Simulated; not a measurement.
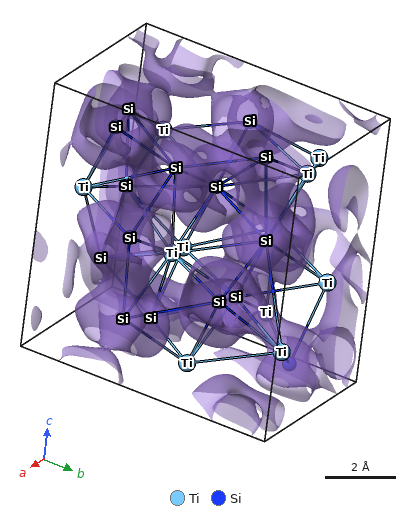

Figure 1: Ti$_{9}$Si$_{16}$ (cell with a defect). Isosurface of the electron localisation function at 0.6 (purple), seen slightly off an axis. Only the valence region is drawn (cores and ρ < 0.01 e/Å³ removed). Sticks mark near contacts.

Computed without spin polarisation.

All numbers below come from DFT PBE, scalar-relativistic, plane waves, PAW.

In a PAW calculation such maps are meaningful between the atoms, not at the nuclei.

```yaml
crystal:
  lattice:
    - [4.80774, 4.13518, 4.27960]
    - [-4.80774, 4.13518, -4.27960]
    - [-4.80774, -4.13518, 4.27960]
  atoms:
    - { symbol: Ti, position: [0.53315, 0.39062, 0.39011] }
    - { symbol: Ti, position: [0.52382, 0.87574, 0.86481] }
    - { symbol: Ti, position: [0.03366, 0.13171, 0.65120] }
    - { symbol: Ti, position: [0.02120, 0.62169, 0.13207] }
    - { symbol: Ti, position: [0.05016, 0.27400, 0.25946] }
    - { symbol: Ti, position: [0.03049, 0.75247, 0.76848] }
    - { symbol: Ti, position: [0.51207, 0.00545, 0.49571] }
    - { symbol: Ti, position: [0.54220, 0.50847, 0.01626] }
    - { symbol: Si, position: [0.21041, 0.01031, 0.16096] }
    - { symbol: Si, position: [0.37687, 0.47889, 0.63897] }
    - { symbol: Si, position: [0.87017, 0.71034, 0.39766] }
    - { symbol: Si, position: [0.85239, 0.21116, 0.87628] }
    - { symbol: Si, position: [0.70017, 0.28833, 0.14127] }
    - { symbol: Si, position: [0.70017, 0.80620, 0.62505] }
    - { symbol: Si, position: [0.19478, 0.06705, 0.45006] }
    - { symbol: Si, position: [0.16868, 0.50978, 0.85032] }
    - { symbol: Si, position: [0.38434, 0.85614, 0.10368] }
    - { symbol: Si, position: [0.68735, 0.41205, 0.75575] }
    - { symbol: Si, position: [0.18700, 0.66768, 0.50690] }
    - { symbol: Si, position: [0.21143, 0.23626, 0.01472] }
    - { symbol: Si, position: [0.38304, 0.61321, 0.26895] }
    - { symbol: Si, position: [0.36834, 0.09447, 0.79049] }
    - { symbol: Si, position: [0.85002, 0.32106, 0.49524] }
    - { symbol: Si, position: [0.81937, 0.80217, 0.96758] }
    - { symbol: Ti, position: [0.75667, 0.94184, 0.26382] }
```

### What do the ELF domains correspond to?

The surface consists of one network that runs through the whole crystal, counted in one cell of 25 atoms. Any copies at cell faces, edges or corners count once.

Values along some short contacts:
Si–Si (2.21 Å): the ELF peaks at about 0.85 between the atoms. Ti–Si (2.35 Å): the ELF peaks at about 0.75 in the valence shell of Si, 0.9 Å from its nucleus, and is about 0.40 at the midpoint.

### Metal or insulator at this level of theory?

It is metallic or semimetallic at this level of theory: no gap opens.

Cost: the PBE relaxation behind this (25 atoms in its input) took 6.3 min of wall time on 4 threads of Intel Xeon 6975P-C (Granite Rapids), with a peak memory of 1.8 GiB. The command was `dft run input.yaml --threads 4 --pin off --max-ram 10240MiB --backend cpu --events-out ev --progress --plain --runs-dir out`. The host was shared with other jobs. The program was a development build.
